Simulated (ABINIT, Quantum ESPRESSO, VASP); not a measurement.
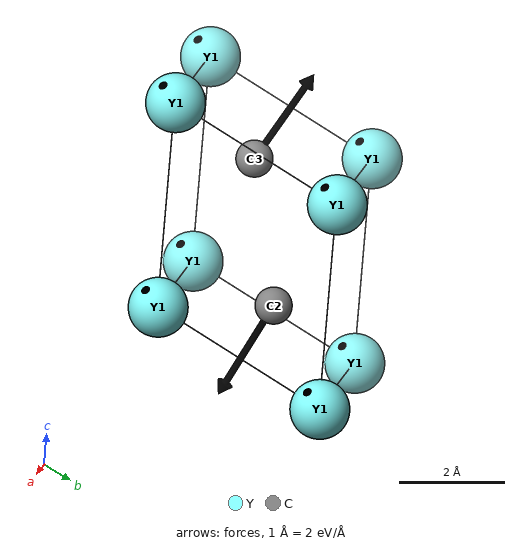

YC2 (3 atoms) with its atoms moved off their places at random, by some hundredths of an ångström. The arrows are the forces from ABINIT (JTH PAW PBE v2.0). The parent cell is a structure as deposited in the Crystallography Open Database.

```
Y C
1.0
    -1.83855    1.83855    3.09410
     1.83855   -1.83855    3.09410
     1.83855    1.83855   -3.09410
Y C
1 2
Direct
  0.00290 0.98726 0.99608
  0.61059 0.60825 0.99871
  0.38413 0.38665 0.99504
```

The same cell was run in three programs or potential sets. Alike in all runs: functional PBE; k mesh 10 × 10 × 10 on the run's cell of 3 atoms; occupations fermi-dirac, width 0.05 eV; no spin polarisation; no spin-orbit coupling. The table gives the size of the force on each atom, with the net force on the cell removed.

| program | force on Y1 (eV/Å) | force on C2 (eV/Å) | force on C3 (eV/Å) |
| --- | --- | --- | --- |
| ABINIT (JTH PAW PBE v2.0) | 0.302 | 3.582 | 3.449 |
| Quantum ESPRESSO (SSSP 1.3 efficiency) | ? | ? | ? |
| VASP (PBE potentials, release 64 Y_sv, C) | 0.302 | 3.556 | 3.421 |

### Estimate the row of Quantum ESPRESSO (SSSP 1.3 efficiency).

0.302 eV/Å on Y1, 3.616 eV/Å on C2 and 3.481 eV/Å on C3. The medians of the other rows are 0.302, 3.569, 3.435 eV/Å.

### How well do the programs agree?

The force on C2, the largest, spans 3.556 to 3.616 eV/Å. Against the median force vectors, the rows deviate by 0.022 eV/Å rms as a rule and by 0.027 eV/Å at most. With one functional throughout, the spread comes from potentials, basis sets and numerical settings. Deviations count direction as well as size.

Wall-clock times with 3 atoms in the input: PBE single point in Quantum ESPRESSO, 5.3 min on one thread of Arm Neoverse V1. Each time covers all that its run computed. The hosts were shared, so the times are rough. The version of Quantum ESPRESSO was 7.5.
